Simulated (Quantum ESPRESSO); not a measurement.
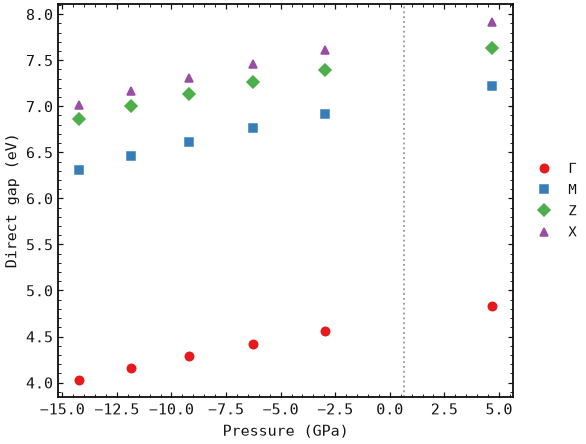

Direct gap at each named k point. In reduced coordinates of the cell that was run, M is (−0.5, 0, 0), Z is (0, 0, 0.5) and X is (−0.5, 0.5, 0). One run is left out (dotted line).

System: Al$_{2}$O$_{3}$, space group C2/c, 10 atoms in the primitive cell. The cell is scaled at fixed shape and fractional positions. At 11.85 Å³/atom, a = 5.28 Å, b = 5.28 Å, c = 5.15 Å, α = 110.92°, β = 110.92°, γ = 65.83°. Method: LDA, GBRV 1.5 LDA, no spin polarisation, no spin-orbit coupling, 6×6×6 k mesh, 612 eV cutoff, Fermi-Dirac smearing of 0.05 eV (Quantum ESPRESSO).

```
 pressure  Γ (eV)  M (eV)  Z (eV)  X (eV)  volume (Å³/atom)
−14.2 GPa    4.03    6.30    6.87    7.01             12.56
−11.8 GPa    4.16    6.46    7.00    7.16             12.33
 −9.2 GPa    4.29    6.61    7.13    7.31             12.09
 −6.2 GPa    4.42    6.76    7.27    7.46             11.85
 −3.0 GPa    4.56    6.92    7.39    7.61             11.62
  4.7 GPa    4.83    7.22    7.64    7.92             11.14
```

What does the missing run, at 0.7 GPa, give?

Fits through the other points give 4.70 eV at Γ, 7.07 eV at M, 7.52 eV at Z and 7.77 eV at X (parabolas). The run itself gives 4.70, 7.07, 7.52 and 7.76 eV, within 0.01 eV of the estimates.

What are the pressure coefficients?

Straight lines through the points have slopes of +42 at Γ, +48 at M, +40 at Z and +48 at X (meV per GPa). The points bend away from straight lines by up to 0.04 eV, so these are means over the range.

LDA, GGA and most meta-GGA functionals understate gaps. The usual form of Al2O3 is corundum.

Wall times with 10 atoms in the input: LDA single point (6 runs), 95 s to 1.7 min each; LDA band structure, 3 min. They ran on 2 MPI ranks of Arm Neoverse V2. The times give a sense of scale, and aren't a controlled comparison. The hosts were shared, so the times are rough. Quantum ESPRESSO was version 7.5.
